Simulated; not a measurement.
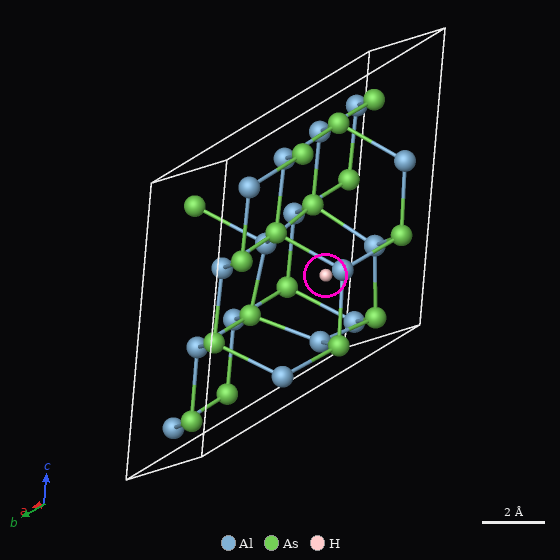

View from a general direction, drawn as a ball-and-stick model. Atoms at the boundary of the supercell (the box) are drawn once for each face, edge or corner they touch. The host is AlAs, in a cell of 32 sites, and the cell carries a charge of -1. A ring marks the defect's site.

Identify the point defect.

An interstitial hydrogen atom. It has no bonds drawn to it.

The atoms were relaxed in the host's cell with DFT PBE, scalar-relativistic, plane waves, PAW.

The PBE relaxation behind this (33 atoms in its input) took 54 s of wall time on 4 threads of Intel Xeon Platinum 8259CL (Skylake/Cascade Lake), with a peak memory of 2.2 GiB. The machine was shared, and the program was a development build.
